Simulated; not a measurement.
**Single-point calculation, with input and output: HfO₂**

- system: HfO₂ (Pca2₁, 12 atoms in the cell)
- method: DFT PBE, scalar-relativistic, plane waves, PAW, no spin polarisation

The structure derives from a Materials Project entry. Figures and captions count atoms from 1; the log counts them from 0 in places.

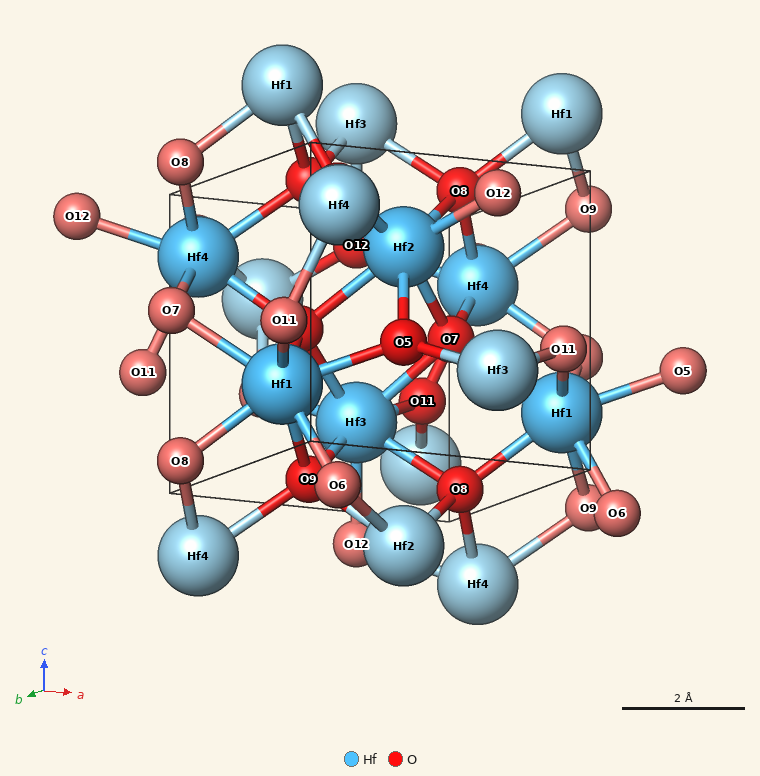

*The structure (ball-and-stick view of the cell of the calculation, seen at an oblique angle; neighbours outside the cell are drawn fainter; atoms are numbered from 1 in the order of the input). An atom can appear more than once, as a periodic image.*

Near neighbours in the periodic cell (some may lie outside the picture): Hf has 7 O at 2.02 to 2.23 Å; O has 3 Hf at 2.02 to 2.13 Å; O has 4 Hf at 2.11 to 2.23 Å.

Results in brief:

| quantity | value |
| --- | --- |
| outcome | converged |
| space group (tolerance 0.01 Å) | Pca2₁ (29) |
| electrons treated | 152 |
| free energy | −67446.2450 eV |
| Fermi energy | 17.492 eV |
| gap on the k-point mesh | 4.51 eV |
| pressure | 9.76 GPa |
| largest force (length of the vector) | 0.116 eV/Å |
| hardware | 4 threads of Intel Xeon (Granite Rapids), 32 GiB of memory available, shared host |
| wall time | 3.5 s (CPU time 13 s) |
| peak memory | 0.71 GiB |

Spin–orbit coupling is left out, which matters for Hf. The cell is under a pressure of 9.8 GPa at this level, so it is not at its volume of zero pressure.

Input:
```yaml
crystal:
  lattice:
    - [5.21946336, 0.0, 0.0]
    - [0.0, 5.00476369, 0.0]
    - [0.0, 0.0, 5.03268505]
  atoms:
    - { symbol: Hf, position: [0.033006, 0.26747918, 0.24144035] }
    - { symbol: Hf, position: [0.466994, 0.26747918, 0.74144035] }
    - { symbol: Hf, position: [0.533006, 0.73252082, 0.24144035] }
    - { symbol: Hf, position: [0.966994, 0.73252082, 0.74144035] }
    - { symbol: O, position: [0.36787255, 0.0713546, 0.37926726] }
    - { symbol: O, position: [0.13212745, 0.0713546, 0.87926726] }
    - { symbol: O, position: [0.73394852, 0.46011695, 0.49229239] }
    - { symbol: O, position: [0.76605148, 0.46011695, 0.99229239] }
    - { symbol: O, position: [0.26605148, 0.53988305, 0.99229239] }
    - { symbol: O, position: [0.23394852, 0.53988305, 0.49229239] }
    - { symbol: O, position: [0.86787255, 0.9286454, 0.37926726] }
    - { symbol: O, position: [0.63212745, 0.9286454, 0.87926726] }
basis:
  ecutwfc: 420
kpoints:
  mp_grid: { grid: [4, 4, 4] }
hamiltonian:
  xc: pbe
scf:
  occupations: { method: gaussian, width: 0.1 }
output:
  forces: true
  stress: true
  eigenvalues: true
```

Command:
```bash
dft run input.yaml --threads 4 --pin off --max-ram 10240MiB --backend cpu --events-out ev --progress --plain --runs-dir out
```

The program's output:
```
Engine: dft, x86_64-unknown-linux-gnu
Pseudopotentials: kind: paw
Pseudopotential: Hf, paw, valence charge 26, recommended cutoff 420 eV (normal), Hf.paw
Pseudopotential: O, paw, valence charge 6, recommended cutoff 420 eV (normal), O.paw
Functional definition: PBE
  parameter kappa = 0.804
  parameter beta = 0.06672455060314922
  exchange = pbe_x(kappa = kappa, mu = beta*pi^2/3)
  correlation = pbe_c(beta = beta)
Crystal: 12 atoms, lattice volume = 131.465 Å³
Basis set: ecut = 420 eV, 2577 PW (Γ), exchange–correlation on 72×72×72 points (8 copies of the dense FFT grid, shifted against one another)
Bands: 92, of which v1, the nominal top of the filled ones, is band 76 counted from 1 (75 counted from 0)
Symmetry: 4 space group operations
Space group: Pca21 (ITA 29), of the structure as read, at distance tolerance 5.1e-5 Å
k-points: 27 of 64 (time reversal used)
Non-local potential: Hf, projectors of the file, l = 0: 3, l = 1: 2, l = 2: 2, l = 3: 3
Non-local potential: O, projectors of the file, l = 0: 2, l = 1: 2, l = 2: 1
PAW form: soft (Blöchl's): semilocal exchange-correlation on the pseudo side does not see the compensation charge
PAW one-centre angular grid: Hf, 590 points (default); XC on 64 Gauss nodes
PAW one-centre angular grid: O, 110 points (default); XC on 64 Gauss nodes
Initial density: superposition of atomic densities (neutral atoms: chi_scale 0, normalization atom), corrected by the library's trained network
Initial wavefunctions: pseudopotential atomic-orbital guess
Functional: x = pbe(κ = 0.804, μ = 0.2195149727645171), c = pbe(β = 0.06672455060314922)
SCF iter   1: F=—  HF=-67446.244031 eV  |F-HF|=—  |Δ(HF+E_count)|=         —  Δρ=3.55e-3  dr2=1.17e-2  ethr=1.77e-3  ⟨swp⟩=5.1  Hψ=7857  notcnv=0  defer=7
preconditioner: auto → Resta (q_TF=auto, 2.795 Å⁻¹)  ε∞=5.5  [insulator: Δε(μ)=4.545 eV  Ē_g=18.272 eV  σ=0.100 eV  W_gap=1.00  n_scr=52 (ndim 8)  ℏωp=38.9 eV  f_vac=0.038  D(μ)=0.00/eV (n_scr^D=0)  ε∞_Penn≈5.5]
SCF iter   2: F=—  HF=-67446.243910 eV  |F-HF|=—  |Δ(HF+E_count)|=   1.20e-4  Δρ=1.69e-3  dr2=1.50e-3  ethr=7.67e-6  ⟨swp⟩=2.0  Hψ=4498  notcnv=0  defer=7
SCF iter   3: F=—  HF=-67446.244476 eV  |F-HF|=—  |Δ(HF+E_count)|=   5.65e-4  Δρ=7.85e-4  dr2=4.71e-4  ethr=9.85e-7  ⟨swp⟩=2.1  Hψ=3042  notcnv=0
automatic band count: iteration 3 solves 88 bands in place of 92: the levels show a gap, and the empty bands left out lie too high to hold charge; the band table lists the bands solved (type scf.n_extra_bands for more)
SCF iter   4: F=—  HF=-67446.244725 eV  |F-HF|=—  |Δ(HF+E_count)|=   2.50e-4  Δρ=1.34e-4  dr2=2.69e-5  ethr=3.10e-7  ⟨swp⟩=2.0  Hψ=3858  notcnv=0
SCF iter   5: F=—  HF=-67446.244989 eV  |F-HF|=—  |Δ(HF+E_count)|=   2.64e-4  Δρ=8.40e-5  dr2=7.44e-6  ethr=1.77e-8  ⟨swp⟩=2.0  Hψ=4272  notcnv=0
SCF iter   6: F=—  HF=-67446.244987 eV  |F-HF|=—  |Δ(HF+E_count)|=   2.14e-6  Δρ=2.87e-5  dr2=1.11e-6  ethr=4.90e-9  ⟨swp⟩=2.0  Hψ=3769  notcnv=0
SCF iter   7: F=-67446.244988 eV  HF=-67446.244988 eV  |F-HF|=7.54e-9  |Δ(HF+E_count)|=   4.69e-7  Δρ=7.09e-6  dr2=7.15e-8  ethr=6.58e-11  ⟨swp⟩=7.3  Hψ=11349  notcnv=0
SCF 1 converged in 7 iterations: F = -67446.244988 eV  dr2 = 7.15e-8
  greatest PAW one-centre occupation: 0.999 electrons in one spin orbital (limit 2), on the Hf atom at site 3 (counted from 0), in its partial waves of l = 0
```

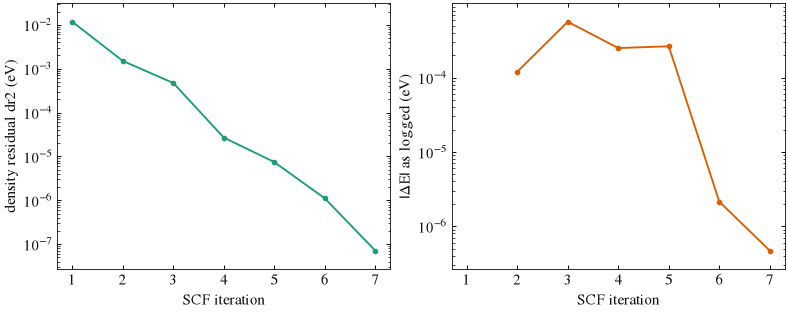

*Convergence of the self-consistent field: density residual dr2 and size of the energy change against the SCF iteration.*

The residual falls at every step.

```
SCF converged after 7 iterations
Free energy (F): -67446.244988 eV
Harris-Foulkes:  -67446.244988 eV  (|F-HF|=7.54e-9)
Internal energy: -67446.244988 eV  (E = F + TS)
E sigma→0 (E₀):  -67446.244988 eV
Fermi energy:    17.491627 eV
--- Per-component energies (eV) ---
  E_band       = 178.542741
  E_kinetic    = 3097.853882
  E_local      = -23356.255872  (includes V_loc(G=0)·N_el)
  E_nonlocal   = -4586.456937
  E_hartree    = 10717.970666
  E_xc         = -1793.915008
  E_vxc        = -1822.953822  (∫ρ·V_xc dr)
  E_paw        = -28975.867333  (= ΣΔE_a)
  E_vpaw       = 5410.395530  (= ΣTr[D̂ρ^β])
  E_aug_tail   = 0.019850  (compensation charges beyond the density's cutoff)
  E_ewald      = -22549.594236
  E_smearing   = -0.000000  (= −TS)
  E_closure    = 0.000000  (closes the sum)
  Σ components = -67446.244988   (vs F -67446.244988, Δ=0.00e0)
--- Forces (eV/Å), atoms counted from 1 ---
  atom   1  Hf    -0.05241107     0.02681889     0.08950352
  atom   2  Hf     0.05241107     0.02681889     0.08950352
  atom   3  Hf    -0.05241107    -0.02681889     0.08950352
  atom   4  Hf     0.05241107    -0.02681889     0.08950352
  atom   5  O      0.02976759     0.03399661    -0.01112877
  atom   6  O     -0.02976759     0.03399661    -0.01112877
  atom   7  O      0.03430189    -0.07908874    -0.07835619
  atom   8  O     -0.03430189    -0.07908874    -0.07835619
  atom   9  O     -0.03430189     0.07908874    -0.07835619
  atom  10  O      0.03430189     0.07908874    -0.07835619
  atom  11  O      0.02976759    -0.03399661    -0.01112877
  atom  12  O     -0.02976759    -0.03399661    -0.01112877
  max |Σ_I F_I| component: 7.42e-5 eV/Å
--- Stress (GPa, compression-positive) ---
        9.832357       0.000000       0.000000
        0.000000       9.929956       0.000000
        0.000000       0.000000       9.509220
  P = ⅓ Tr σ = 9.7572 GPa (97.572 kbar)
--- Band table (eV; the first three rows and the last of 27) ---
  k-point 0: bands = ["-45.0700", "-45.0488", "-45.0486", "-45.0466", "-14.1884", "-14.1642", "-14.1592", "-13.8827", "-13.8382", "-13.8203", "-13.8054", "-13.7943", "-13.7866", "-13.6779", "-13.6649", "-13.6638", "-3.0365", "-1.6217", "-1.4116", "-1.4069", "-0.8781", "-0.7826", "-0.7394", "-0.6399", "5.0585", "5.0640", "5.0681", "5.0704", "5.0734", "5.0749", "5.0775", "5.0782", "5.0795", "5.0834", "5.0849", "5.0878", "5.0914", "5.0927", "5.0971", "5.0972", "5.1011", "5.1015", "5.1040", "5.1092", "5.1163", "5.1184", "5.1193", "5.1232", "5.1406", "5.1556", "5.1578", "5.2323", "9.6232", "9.7242", "9.8535", "10.5192", "10.6813", "10.7406", "12.0724", "12.1486", "12.1550", "12.1790", "12.6838", "12.9413", "13.1295", "13.2581", "13.3735", "13.5904", "13.7873", "13.9798", "14.1140", "14.2961", "14.5595", "15.0744", "15.1896", "15.2397", "20.2376", "20.4950", "20.6013", "21.0321", "21.1448", "21.2767", "21.2795", "21.4289", "21.6835", "22.1259", "22.7095", "22.7372"]
  k-point 1: bands = ["-45.0666", "-45.0501", "-45.0488", "-45.0486", "-14.1294", "-14.1277", "-14.1171", "-13.9424", "-13.8528", "-13.8262", "-13.8214", "-13.8028", "-13.7555", "-13.7181", "-13.6950", "-13.6810", "-2.7684", "-1.5833", "-1.5139", "-1.4362", "-0.9953", "-0.7741", "-0.7404", "-0.7182", "5.0556", "5.0622", "5.0674", "5.0688", "5.0698", "5.0753", "5.0768", "5.0798", "5.0824", "5.0840", "5.0865", "5.0873", "5.0901", "5.0925", "5.0963", "5.0967", "5.1023", "5.1058", "5.1093", "5.1102", "5.1167", "5.1173", "5.1199", "5.1204", "5.1389", "5.1545", "5.1590", "5.2140", "9.7595", "9.9276", "10.2486", "10.5950", "10.8583", "11.2404", "11.5862", "11.7030", "11.9592", "12.3129", "12.3479", "13.0045", "13.0229", "13.0973", "13.3112", "13.6487", "13.7821", "13.8901", "14.1685", "14.2339", "14.4539", "14.9973", "15.0872", "15.1009", "20.0503", "20.4329", "20.4948", "20.9095", "21.1902", "21.3192", "21.3900", "21.4877", "22.2902", "22.4665", "22.7889", "22.8430"]
  k-point 2: bands = ["-45.0583", "-45.0583", "-45.0487", "-45.0487", "-14.0481", "-14.0481", "-14.0275", "-14.0275", "-13.9146", "-13.9146", "-13.8092", "-13.8092", "-13.7301", "-13.7301", "-13.7168", "-13.7168", "-2.1139", "-2.1139", "-1.5025", "-1.5025", "-0.9005", "-0.9005", "-0.7539", "-0.7539", "5.0556", "5.0556", "5.0683", "5.0683", "5.0694", "5.0694", "5.0757", "5.0757", "5.0868", "5.0868", "5.0898", "5.0898", "5.0957", "5.0957", "5.0962", "5.0962", "5.1032", "5.1032", "5.1073", "5.1073", "5.1137", "5.1137", "5.1262", "5.1262", "5.1464", "5.1464", "5.1763", "5.1763", "10.0710", "10.0710", "10.9001", "10.9001", "11.1354", "11.1354", "11.5397", "11.5397", "11.6881", "11.6881", "12.7005", "12.7005", "12.7618", "12.7618", "13.3524", "13.3524", "13.5859", "13.5859", "14.3155", "14.3155", "14.9054", "14.9054", "14.9847", "14.9847", "19.9501", "19.9501", "20.6066", "20.6066", "21.4181", "21.4181", "21.5128", "21.5128", "22.8113", "22.8113", "22.8119", "22.8119"]
  k-point 26: bands = ["-45.0535", "-45.0535", "-45.0535", "-45.0535", "-14.1635", "-14.1635", "-14.1635", "-14.1635", "-13.7430", "-13.7430", "-13.7430", "-13.7430", "-13.7122", "-13.7122", "-13.7122", "-13.7122", "-1.9037", "-1.9037", "-1.9037", "-1.9037", "-0.7406", "-0.7406", "-0.7406", "-0.7406", "5.0627", "5.0627", "5.0627", "5.0627", "5.0769", "5.0769", "5.0769", "5.0769", "5.0864", "5.0864", "5.0864", "5.0864", "5.0949", "5.0949", "5.0949", "5.0949", "5.1074", "5.1074", "5.1074", "5.1074", "5.1209", "5.1209", "5.1209", "5.1209", "5.1471", "5.1471", "5.1471", "5.1471", "10.8637", "10.8637", "10.8637", "10.8637", "11.3088", "11.3088", "11.3088", "11.3088", "12.3242", "12.3242", "12.3242", "12.3242", "13.1078", "13.1078", "13.1078", "13.1078", "13.7638", "13.7638", "13.7638", "13.7638", "14.4160", "14.4160", "14.4160", "14.4160", "19.9779", "19.9779", "19.9779", "19.9779", "21.2395", "21.2395", "21.2395", "21.2395", "22.3587", "22.3587", "22.3587", "22.3587"]
```

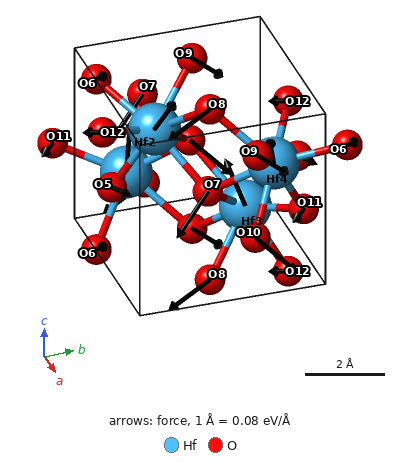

*Forces on the atoms as black arrows (ball-and-stick view of the cell of the calculation, seen at an oblique angle; bonded neighbours outside the cell are drawn too; atoms are numbered from 1 in the order of the input).*

The largest act on O7, O8, O9, O10 (0.12 eV/Å); all 4 Hf atoms (0.11 eV/Å); O5, O6, O11, O12 (0.05 eV/Å). The geometry is not a stationary point of this energy.
